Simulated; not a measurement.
Run report: Zr15TaO32, single-point calculation (part 3 of 3)

Zr15TaO32 (defect cell, 48 atoms in the cell); DFT PBE, scalar-relativistic, plane waves, PAW, spin-polarised; cutoff 420 eV, 2×2×1 k-mesh, Gaussian smearing of 0.05 eV, collinear spins. The structure derives from a Materials Project entry.

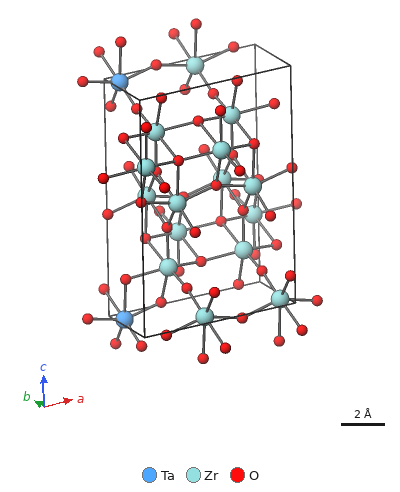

The input geometry (ball-and-stick view of the cell of the calculation, seen slightly off an axis; bonded neighbours outside the cell are drawn too). An atom can appear more than once, as a periodic image.

**Output, continued**
```
  k-point 2 ↑: bands = ["-60.2634", "-40.5359", "-40.5086", "-40.4870", "-40.4847", "-40.4752", "-40.4595", "-40.4453", "-40.4373", "-40.4227", "-40.4142", "-40.3958", "-40.3639", "-40.3138", "-40.2905", "-40.2761", "-26.9824", "-26.8114", "-26.7657", "-19.0470", "-19.0415", "-19.0260", "-19.0163", "-18.9991", "-18.9842", "-18.9661", "-18.9464", "-18.8881", "-18.8731", "-18.8651", "-18.8468", "-18.8387", "-18.8141", "-18.7925", "-18.7788", "-18.7649", "-18.7433", "-18.7372", "-18.7342", "-18.7276",
      "-18.6969", "-18.6897", "-18.6681", "-18.6621", "-18.6424", "-18.5994", "-18.5928", "-18.5776", "-18.5684", "-18.5583", "-18.5476", "-18.5400", "-18.5317", "-18.5282", "-18.5087", "-18.5005", "-18.4729", "-18.4521", "-18.4390", "-18.4089", "-18.4012", "-18.3933", "-18.3641", "-18.3451", "-10.2158", "-9.9384", "-9.8371", "-9.7287", "-9.6902", "-9.6383", "-9.6272", "-9.5907", "-9.5704", "-9.5031", "-9.4422", "-9.3866", "-9.2877", "-9.2601", "-9.2395", "-9.2071",
      "-9.1683", "-9.0982", "-9.0570", "-8.9844", "-8.9170", "-8.8982", "-8.8237", "-8.8064", "-8.7808", "-8.4865", "-8.4526", "-8.4220", "-8.4174", "-8.3967", "-8.3408", "-8.3265", "2.3360", "2.3539", "2.4402", "2.5675", "2.6225", "2.6731", "2.6892", "2.7141", "2.7712", "2.8712", "2.9113", "2.9148", "2.9744", "2.9908", "3.0045", "3.0262", "3.0554", "3.1074", "3.1402", "3.1591", "3.2175", "3.2469", "3.4049", "3.4189",
      "3.4581", "3.5633", "3.6265", "3.6958", "3.7717", "3.8215", "3.8493", "3.8798", "4.0190", "4.1333", "4.1885", "4.2363", "4.2460", "4.3053", "4.3357", "4.3729", "4.3930", "4.4197", "4.4650", "4.5248", "4.6052", "4.6126", "4.6518", "4.6810", "4.7248", "4.7602", "4.7975", "4.8534", "4.8756", "4.9033", "4.9388", "4.9674", "5.0233", "5.0960", "5.1286", "5.1601", "5.1923", "5.2414", "5.2586", "5.3048",
      "5.3849", "5.3967", "5.4272", "5.4594", "5.4902", "5.5156", "5.5663", "5.5828", "5.6102", "5.6324", "5.6538", "5.6684", "5.7067", "5.7392", "5.7587", "5.7753", "5.8329", "5.8741", "5.8812", "5.8984", "5.9956", "6.0412", "6.0627", "6.0790", "6.1967", "6.2089", "6.2339", "6.2500", "6.3240", "6.3456", "6.4040", "6.4154", "10.9982", "11.0351", "11.0779", "11.1738", "11.2469", "11.2886", "11.3818", "11.3865",
      "11.4413", "11.4642", "11.5072", "11.5583", "11.6216", "11.6997", "11.7244", "11.7921", "11.8213", "11.8272", "11.8685", "11.9132", "12.0295", "12.0617", "12.1165", "12.1433", "12.1579", "12.1845", "12.2829", "12.3421", "12.3545", "12.3879", "12.5726", "12.6105", "12.6292", "12.6615", "12.7489", "12.7526", "12.7966", "12.8521", "12.9017", "12.9225", "13.0364", "13.0933", "13.1659", "13.1788", "13.1924", "13.2243", "13.2827", "13.3387",
      "13.3440"]
  k-point 3 ↓: bands = ["-60.2634", "-40.5357", "-40.5087", "-40.4866", "-40.4836", "-40.4765", "-40.4607", "-40.4446", "-40.4370", "-40.4228", "-40.4142", "-40.3956", "-40.3638", "-40.3132", "-40.2922", "-40.2750", "-26.9824", "-26.8114", "-26.7657", "-19.0654", "-19.0436", "-19.0402", "-19.0254", "-18.9741", "-18.9533", "-18.9401", "-18.9318", "-18.9233", "-18.8734", "-18.8564", "-18.8512", "-18.8344", "-18.8291", "-18.8056", "-18.8011", "-18.7731", "-18.7568", "-18.7354", "-18.7223", "-18.7058",
      "-18.6866", "-18.6817", "-18.6745", "-18.6570", "-18.6369", "-18.6038", "-18.5906", "-18.5803", "-18.5660", "-18.5589", "-18.5497", "-18.5346", "-18.5307", "-18.5241", "-18.5033", "-18.5013", "-18.4701", "-18.4643", "-18.4358", "-18.4145", "-18.4041", "-18.3978", "-18.3664", "-18.3467", "-10.1721", "-9.8739", "-9.8181", "-9.7837", "-9.7017", "-9.6488", "-9.6295", "-9.6043", "-9.5919", "-9.4688", "-9.4447", "-9.4082", "-9.3068", "-9.2753", "-9.2528", "-9.2325",
      "-9.1619", "-9.0758", "-9.0648", "-9.0079", "-8.9118", "-8.8584", "-8.8412", "-8.8199", "-8.7960", "-8.4935", "-8.4532", "-8.4161", "-8.4040", "-8.3886", "-8.3320", "-8.3004", "2.3143", "2.3590", "2.4685", "2.5193", "2.5958", "2.6601", "2.6984", "2.7346", "2.7983", "2.8242", "2.8494", "2.8759", "2.9023", "2.9217", "2.9958", "3.0146", "3.1307", "3.2024", "3.2363", "3.2844", "3.3259", "3.3534", "3.3957", "3.4130",
      "3.4699", "3.5767", "3.6292", "3.6399", "3.7368", "3.7553", "3.9024", "3.9184", "4.0018", "4.0510", "4.0912", "4.1424", "4.1790", "4.2220", "4.3004", "4.3049", "4.4290", "4.4713", "4.5288", "4.5762", "4.6277", "4.6581", "4.6920", "4.7235", "4.7647", "4.7859", "4.8120", "4.8300", "4.8889", "4.8938", "4.9452", "4.9716", "5.0150", "5.0722", "5.0973", "5.1414", "5.1989", "5.2628", "5.2771", "5.3146",
      "5.3250", "5.3587", "5.4014", "5.4166", "5.4505", "5.4906", "5.5282", "5.5366", "5.5934", "5.6209", "5.6722", "5.6882", "5.7732", "5.7817", "5.8084", "5.8632", "5.8989", "5.9101", "5.9527", "5.9769", "6.0087", "6.0582", "6.0705", "6.0815", "6.1844", "6.1995", "6.2115", "6.2248", "6.2453", "6.2807", "6.3178", "6.3288", "11.0137", "11.0386", "11.0820", "11.2179", "11.2689", "11.2853", "11.3415", "11.3605",
      "11.4147", "11.4555", "11.5131", "11.5431", "11.6531", "11.6658", "11.7054", "11.7665", "11.7948", "11.8495", "11.9107", "11.9707", "11.9940", "12.0551", "12.0780", "12.0853", "12.2341", "12.2768", "12.3198", "12.3466", "12.4382", "12.4483", "12.4813", "12.5398", "12.6344", "12.6550", "12.7175", "12.7312", "12.8047", "12.8479", "12.8685", "12.9174", "13.0099", "13.0808", "13.1202", "13.1830", "13.1961", "13.2440", "13.3097", "13.3257",
      "13.5468"]
--- Löwdin populations: 48 sites ---
  site symbol       q [e]    m [muB]
     0     Ta     11.3389    -0.0000
     1     Zr     10.5393     0.0000
     2     Zr     10.5877     0.0000
     3     Zr     10.5370     0.0000
     4     Zr     10.5752     0.0000
     5     Zr     10.5635     0.0000
     6     Zr     10.5915     0.0000
     7     Zr     10.5649    -0.0000
     8     Zr     10.5635    -0.0000
     9     Zr     10.5911     0.0000
    10     Zr     10.5726    -0.0000
    11     Zr     10.5896     0.0000
    12     Zr     10.5463    -0.0000
    13     Zr     10.5544     0.0000
    14     Zr     10.5473    -0.0000
    15     Zr     10.5569     0.0000
    16      O      6.6888    -0.0000
    17      O      6.6769     0.0000
    18      O      6.6865    -0.0000
    19      O      6.6911     0.0000
    20      O      6.6869     0.0000
    21      O      6.6902    -0.0000
    22      O      6.6911    -0.0000
    23      O      6.6900    -0.0000
    24      O      6.6219    -0.0000
    25      O      6.6114    -0.0000
    26      O      6.6158     0.0000
    27      O      6.6127    -0.0000
    28      O      6.7097    -0.0000
    29      O      6.6988    -0.0000
    30      O      6.7087     0.0000
    31      O      6.7095     0.0000
    32      O      6.7153     0.0000
    33      O      6.7142     0.0000
    34      O      6.7005    -0.0000
    35      O      6.7063    -0.0000
    36      O      6.6134     0.0000
    37      O      6.6129    -0.0000
    38      O      6.6144     0.0000
    39      O      6.6072    -0.0000
    40      O      6.6849    -0.0000
    41      O      6.6908     0.0000
    42      O      6.6845    -0.0000
    43      O      6.6897     0.0000
    44      O      6.6832    -0.0000
    45      O      6.6849    -0.0000
    46      O      6.6768     0.0000
    47      O      6.6828    -0.0000
  spilling = 0.004230 (of n_electrons = 385.000000)
--- Bader charges: 48 sites ---
  site symbol  charge [e]  shift [e]    m [muB]
     0     Ta      2.7975     0.0054     0.0000
     1     Zr      2.5821     0.0011     0.0000
     2     Zr      2.5324     0.0010     0.0000
     3     Zr      2.5850     0.0011     0.0000
     4     Zr      2.5334     0.0010     0.0000
     5     Zr      2.5618     0.0016     0.0000
     6     Zr      2.5315     0.0014     0.0000
     7     Zr      2.5597     0.0017     0.0000
     8     Zr      2.5548     0.0014     0.0000
     9     Zr      2.5256     0.0015     0.0000
    10     Zr      2.5510     0.0016     0.0000
    11     Zr      2.5265     0.0014     0.0000
    12     Zr      2.5782     0.0011     0.0000
    13     Zr      2.5704     0.0012     0.0000
    14     Zr      2.5763     0.0011     0.0000
    15     Zr      2.5605     0.0013     0.0000
    16      O     -1.3061     0.0005     0.0000
    17      O     -1.2971     0.0007     0.0000
    18      O     -1.3066     0.0005     0.0000
    19      O     -1.2944     0.0004     0.0000
    20      O     -1.2945     0.0003     0.0000
    21      O     -1.2763     0.0010     0.0000
    22      O     -1.2973     0.0003     0.0000
    23      O     -1.2760     0.0010     0.0000
    24      O     -1.1938     0.0026     0.0000
    25      O     -1.2173     0.0018     0.0000
    26      O     -1.2235     0.0018     0.0000
    27      O     -1.2180     0.0018     0.0000
    28      O     -1.3301     0.0000     0.0000
    29      O     -1.3394     0.0001     0.0000
    30      O     -1.3372     0.0000     0.0000
    31      O     -1.3383     0.0000     0.0000
    32      O     -1.3392     0.0000     0.0000
    33      O     -1.3390     0.0000     0.0000
    34      O     -1.3359     0.0001     0.0000
    35      O     -1.3407     0.0000     0.0000
    36      O     -1.2174     0.0018     0.0000
    37      O     -1.2193     0.0018     0.0000
    38      O     -1.2202     0.0018     0.0000
    39      O     -1.2162     0.0018     0.0000
    40      O     -1.2947     0.0004     0.0000
    41      O     -1.2980     0.0003     0.0000
    42      O     -1.2951     0.0004     0.0000
    43      O     -1.2976     0.0003     0.0000
    44      O     -1.2642     0.0016     0.0000
    45      O     -1.3035     0.0005     0.0000
    46      O     -1.2980     0.0006     0.0000
    47      O     -1.3015     0.0005     0.0000
  estimated error of the sums over rays = 5.6e-4 e
```

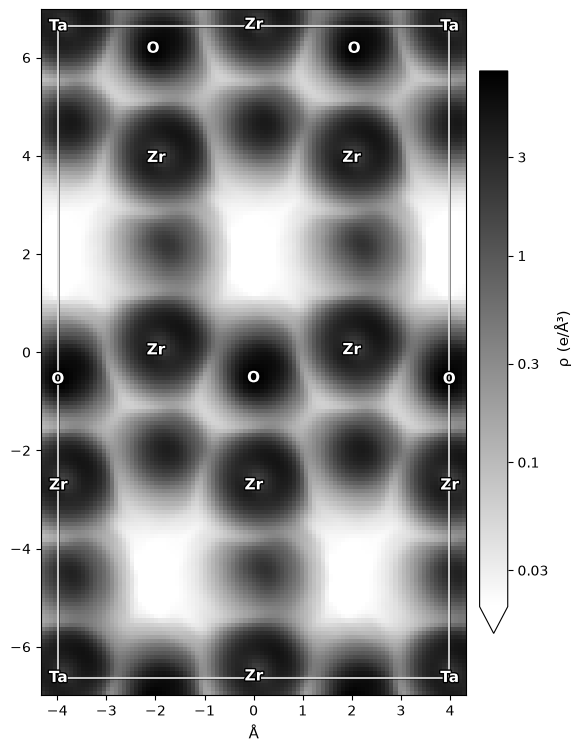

Valence charge density (pseudo) on the (011) plane of the calculation cell. The section cuts through Ta, Zr and O sites. Ta–O (1.99 Å): the density is about 0.88 e/Å³ at the midpoint. Zr–O (2.08 Å): ρ at the midpoint is about 0.71 e/Å³. Zr–O (2.08 Å): the density is about 0.71 e/Å³ at the midpoint. Away from the nuclei the density in this plane falls to 0.009 e/Å³ at its lowest. The plotted fields are those of the smooth pseudo-waves, so they aren't physical inside the PAW spheres.

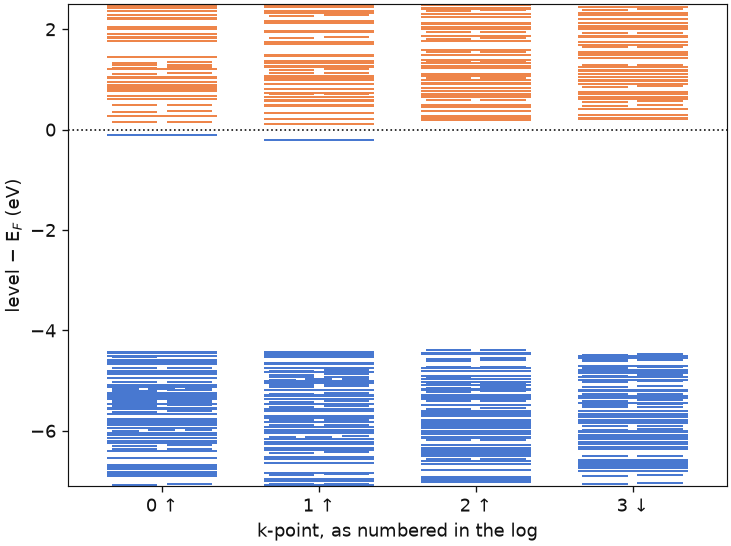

Kohn–Sham levels near the Fermi level (dotted) at the few k-points that the log prints; levels within 0.02 eV of each other stand side by side. The system is metallic on the full mesh.

**Key numbers**

```json
{"quantity": "outcome", "value": "converged"}
{"quantity": "electrons treated", "value": "385"}
{"quantity": "free energy", "value": "−90927.8122 eV"}
{"quantity": "Fermi energy", "value": "10.800 eV"}
{"quantity": "gap on the k-point mesh", "value": "none (metallic)"}
{"quantity": "net moment of the cell", "value": "0.00 μB"}
{"quantity": "integrated absolute moment", "value": "0.00 μB"}
{"quantity": "largest force (length of the vector)", "value": "0.050 eV/Å"}
{"quantity": "wall time", "value": "2.8 min (CPU time 11 min)"}
{"quantity": "peak memory", "value": "3.6 GiB"}
```

**Notes**

The program warns: starting moments were lost or changed. Spin–orbit coupling is left out, which matters for Ta. The k-point mesh may be coarse for a cell of this size, so the results may not be converged.

Hardware: 4 threads of Arm Neoverse V2. The host was shared, and the program was a development build.
